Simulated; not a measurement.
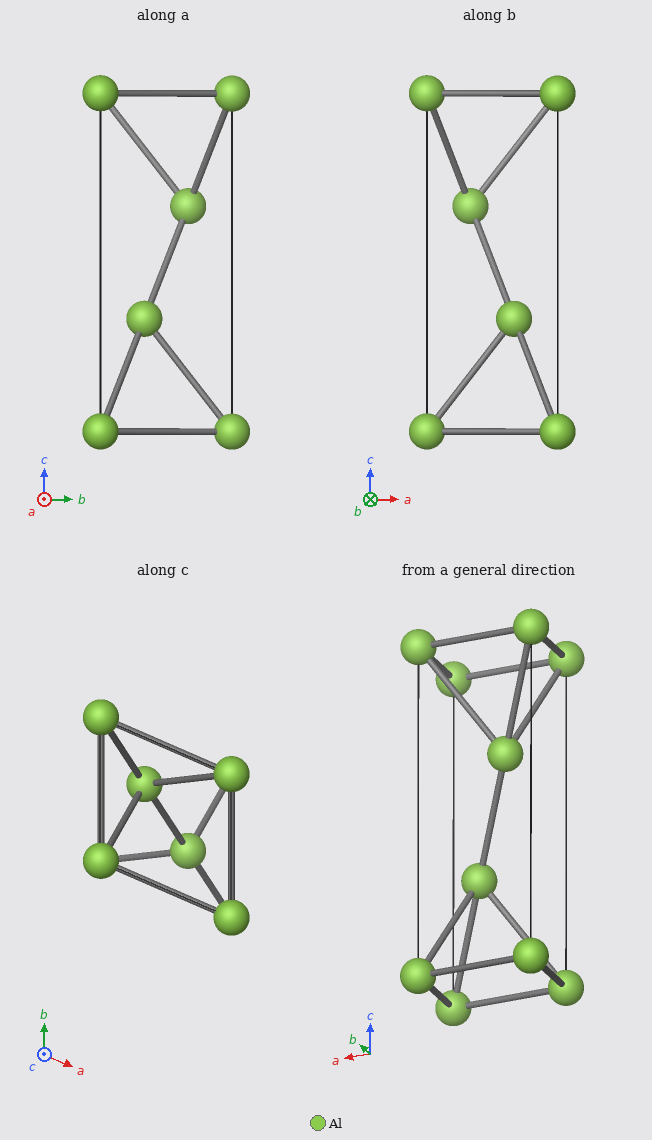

An orthographic ball-and-stick view of the structure, along the a axis, along the b axis, along the c axis and from a general direction. The unit cell is outlined; an atom on or near a face, edge or corner is repeated at each equivalent position.

The box has a = 2.788 Å, b = 2.808 Å, c = 6.619 Å, α = 90.08°, β = 90.08°, γ = 113.51°.

The bonds drawn are Al–Al up to 2.95 Å (cut-off distances).

Question: How many atoms count towards one cell?

Answer: 3 (aluminium), counting shared atoms by their share.

Question: Does the bonding give isolated units, chains, sheets or a framework?

Answer: The bonds build a three-dimensional framework.

Question: Which symmetric structure lies closest to this one?

Answer: Strictly the space group is C2/m (No. 12, within 0.01 Å). It is a distorted form of a face-centred cubic structure, space group Fm-3m (No. 225) within 0.45 Å: face-centred cubic (Cu type).

It goes back to a structure listed in the Materials Project. The cell was then strained or its atoms displaced on purpose. It went into a calculation with the program.

At this level of theory the cell isn't at rest (compressed, at 5 GPa), so its distances can differ from those at equilibrium, the more so the softer the solid.

Cost: the PBE single point behind this (3 atoms in its input) took 1.6 s of wall time on 4 threads of Intel Xeon 6975P-C (Granite Rapids), with a peak memory of 0.52 GiB. Command: `dft run input.yaml --threads 4 --pin off --max-ram 8192MiB --backend cpu --events-out ev --progress --plain --runs-dir out`. The host was shared, and the program was a development build.
